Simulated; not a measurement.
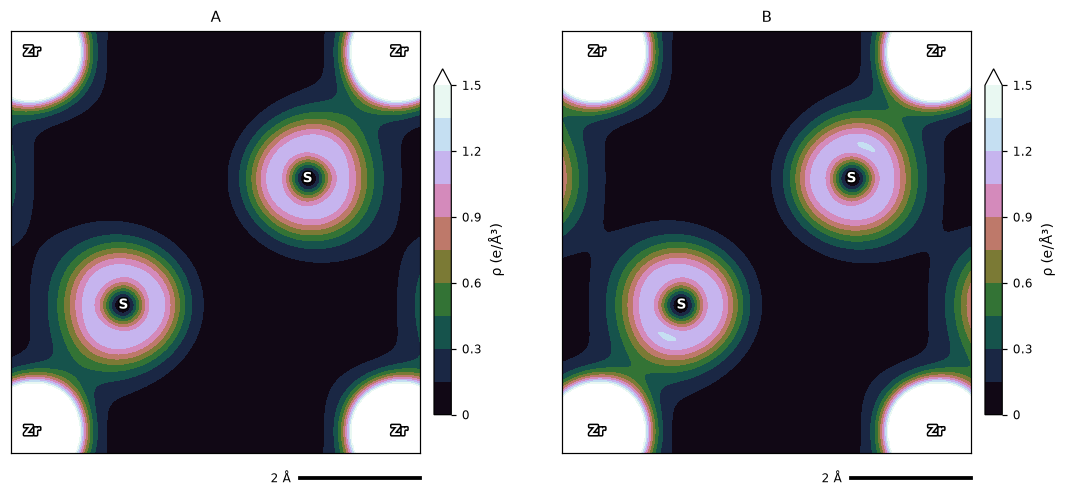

ZrS₂. The valence electron density of two cells that differ in size and shape, on the (110) plane of each (indices in the axes of the calculation cell), at one length scale and on one colour scale: A has 23.1 Å³ an atom and B 21.4.

Computed with DFT PBE+D3(BJ), scalar-relativistic, plane waves, PAW.

Core electrons are frozen (PAW), and the valence fields are smoothed inside the atomic spheres.

The larger cell:

```
Zr S
1.0
     3.63000    0.00000    0.00000
    -1.81500    3.14367    0.00000
     0.00000    0.00000    6.08400
Zr S
1 2
Direct
  0.00000 0.00000 0.00000
  0.33333 0.66667 0.24920
  0.66667 0.33333 0.75080
```

The smaller cell: a = 3.630 Å, b = 3.630 Å, c = 5.616 Å, α = 90.00°, β = 90.00°, γ = 120.00°.

> What changes from the larger cell to the smaller?

From the larger cell to the smaller, the shortest Zr–S contact goes from 2.59 to 2.52 Å, and the density at its midpoint from 0.42 to 0.47 e/Å³; the pressure goes from −3.0 to 4.1 GPa.

Timing: of two timed runs behind this (PBE+D3(BJ) single point; inputs of 3 atoms), the shorter took 15 s of wall time and the longer 17 s, on one thread of AMD EPYC (Zen 3). The hosts were shared, so the times are rough. The program was a development build.
